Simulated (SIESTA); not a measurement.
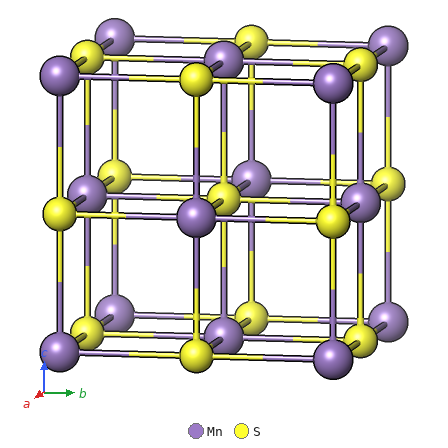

System: MnS, space group Fm-3m (No. 225). The picture shows the conventional cell.

Structure:
```xyz
2
Lattice="0.0000 2.6045 2.6045 2.6045 0.0000 2.6045 2.6045 2.6045 0.0000" Properties=species:S:1:pos:R:3 pbc="T T T"
Mn    0.0000    0.0000    0.0000
S     2.6045    2.6045    2.6045
```

Computed with SIESTA 5.4.2: DFT in numerical atomic orbitals with pseudopotentials, collinear spins; energies at scaled volumes of the given cell, shape and fractions fixed, counted from the fit's minimum, third-order Birch-Murnaghan fit. Level: PBE, collinear spin.

- k mesh: 9×9×9
- occupations: Fermi–Dirac
- smearing width: 0.05 eV
- potentials: PseudoDojo 0.4 standard, converted to PSML, two zetas on semicore shells
- program settings: basis DZP, mesh cutoff 800 Ry

Predict the energy, pressure and cell moment against volume. The volume takes the values 16.61, 16.96, 17.31, 17.67, 18.02, 18.37, 18.73 Å³/atom.

A third-order Birch–Murnaghan fit gives V0 = 17.21 Å³/atom, B0 = 59.3 GPa and B′ = 3.0. The energy is 4.15 meV/atom at volume 16.61 Å³/atom and 22.06 meV/atom at 18.73 Å³/atom; the lowest computed point is at volume 17.31 Å³/atom (0.14 meV/atom). The pressure falls from 2.21 GPa at volume 16.61 Å³/atom to −4.43 GPa at 18.73 Å³/atom, and changes sign near 17.20 Å³/atom. The cell moment rises from 4.64 μB at volume 16.61 Å³/atom to 4.89 μB at 18.73 Å³/atom.

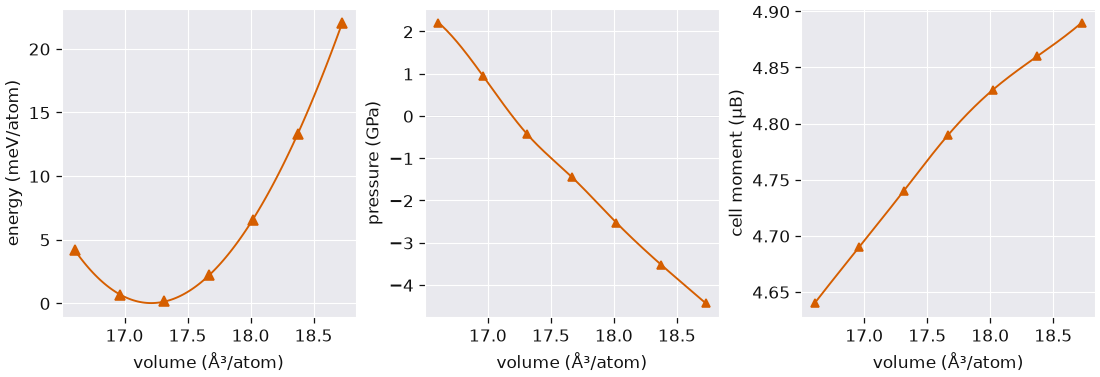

Caveats: mulliken charges mean little with such far-reaching orbitals; short basis over semicore shells.

A run of the PBE equation of state behind this (2 atoms in its input) took 5.6 min (wall time) on one thread of Arm Neoverse V2. The host was shared with other jobs, which can slow a run.
